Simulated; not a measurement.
Start from this file.

```yaml
crystal:
  lattice:
    - [6.65614, 0.00000, 0.00000]
    - [0.00000, 6.65614, 0.00000]
    - [0.00000, 0.00000, 6.65614]
  atoms:
    - { symbol: Pr, position: [0.00000, 0.00000, 0.00000] }
    - { symbol: Bi, position: [0.50000, 0.00000, 0.00000] }
    - { symbol: Pr, position: [0.00000, 0.50000, 0.50000] }
    - { symbol: Bi, position: [0.50000, 0.50000, 0.50000] }
    - { symbol: Pr, position: [0.50000, 0.00000, 0.50000] }
    - { symbol: Bi, position: [0.00000, 0.00000, 0.50000] }
    - { symbol: Pr, position: [0.50000, 0.50000, 0.00000] }
    - { symbol: Bi, position: [0.00000, 0.50000, 0.00000] }
```

Q: Give a crystallographic description of this input.

A: The solid is PrBi. Space group Fm-3m (No. 225), lattice face-centred cubic. In terms of structure types, this is rock salt (NaCl type). It has 8 atoms to the cell (4 Pr, 4 Bi). Pr bonds to six Bi in an octahedral arrangement at 3.33 Å. Bi sits among six Pr in an octahedral arrangement at 3.33 Å. The bonds build a three-dimensional framework.

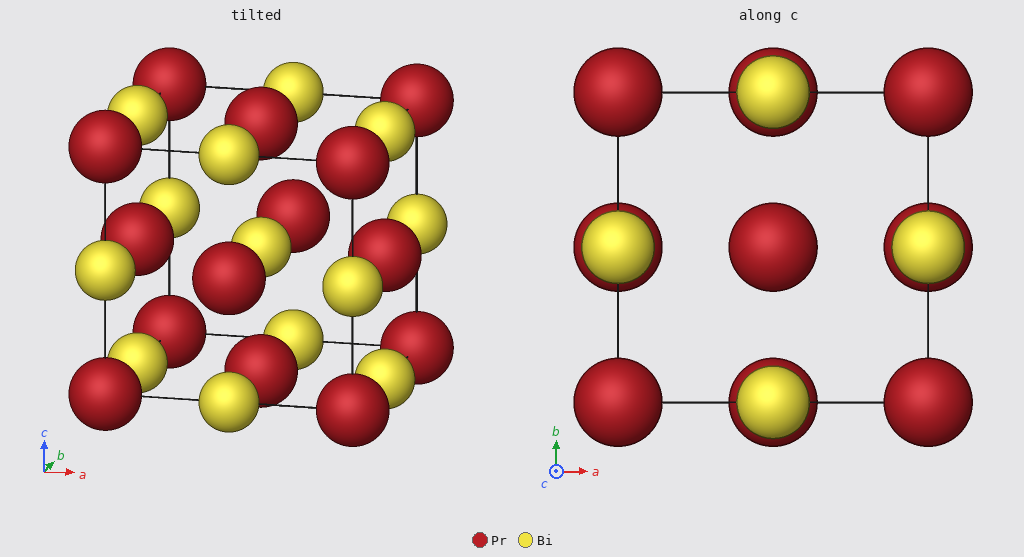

A spheres-only rendering, viewed slightly off an axis and along the c axis. Atoms at the boundary of the conventional unit cell (the box) are drawn once for each face, edge or corner they touch.

The structure was taken from a structure as deposited in the Crystallography Open Database. The cell was then strained or its atoms displaced on purpose. A calculation with the program used it as input.

Run time: the run behind this (2 atoms in its input) took 66 s (wall time) on one thread of Arm Neoverse V2, with a peak memory of 0.77 GiB. Command: `dft run input.yaml --threads 1 --pin off --max-ram 3072MiB --backend cpu --events-out ev --progress --plain --runs-dir out`. The host was shared with other jobs. The program was a development build.
